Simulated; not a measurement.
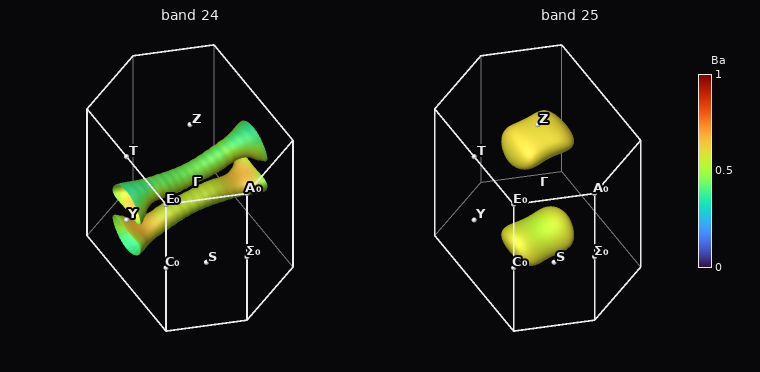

Fermi surface of BaSn (space group Cmcm, No. 63), coloured by the weight of the states on Ba (Voronoi cells).

All numbers here come from DFT PBE, scalar-relativistic, plane waves, PAW; levels and slopes on a dense k mesh at the converged density. No spin polarisation. k mesh for the levels: 18×18×20. Unrelaxed database geometry.

### How much Ba character do the sheets have, and what else?

Band 24: Ba (53 %) and Sn (47 %). Band 25: Ba (60 %) and Sn (40 %).

Spin-orbit coupling is left out; with Ba and Sn it can split, shift or remove sheets.

The run behind this (4 atoms in its input) took 4.9 min of wall time on one thread of Arm Neoverse V1, with a peak memory of 2.1 GiB. The host was shared, so the time is rough. The program was a development build.
